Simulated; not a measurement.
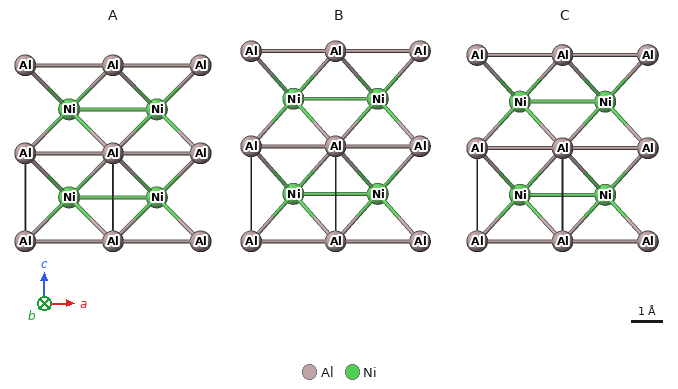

3 geometries from one relaxation of a crystal of AlNi (set up in Cmmm), in shuffled order. A ball-and-stick model of the cell of the calculation, repeated 2 × 1 × 2 with one cell outlined, seen along the b axis.

Method: DFT PBEsol, scalar-relativistic, plane waves, PAW. Settings: plane-wave cutoff 420 eV; k-point mesh 16 × 16 × 14; occupations gaussian; smearing width 0.1 eV; no spin polarisation; cell and atoms relaxed; force threshold 0.005 eV/Å; at most 80 steps.

Put them in the order of the run, from the start to the converged end.

Answer. B, C, A. They are steps 0, 1, 7, at +22.0 meV per atom, +12.8 meV per atom relative to the last. No atom moves by more than 0.005 Å relative to the cell. The volume changes by −0.1 %, with a = b 2.752 → 2.859 Å (+3.9 %), c 3.099 → 2.869 Å (−7.4 %), γ 90.4° → 90.0°. Near-neighbour distances that change, for instance: Al–Al 2.752 → 2.859 Å, Ni–Ni 2.752 → 2.859 Å, Al–Ni 2.493 → 2.479 Å. The space group (tolerance 0.01 Å) goes from Cmmm (No. 65) to P4/mmm (No. 123). The energy falls by 22.0 meV per atom in 5 accepted moves (7 points after the start). All forces vanish by symmetry, so only the cell relaxes. Pressure: 0.35 GPa at the start and 0.00 GPa at the end. The SCF was repeated twice at an unchanged geometry on a basis and grid sized afresh for the cell, which shifted the energy by 0.3 meV per atom at most.

Timing: a run of the PBEsol cell relaxation behind this (2 atoms in its input) took 1.9 min on one thread of Intel Xeon Platinum 8259CL (Skylake/Cascade Lake), with a peak memory of 0.56 GiB. Launch command: `dft run input.yaml --threads 1 --pin off --max-ram 2560MiB --backend cpu --events-out ev --progress --plain --runs-dir out`. The host was shared with other jobs. The program was a development build.
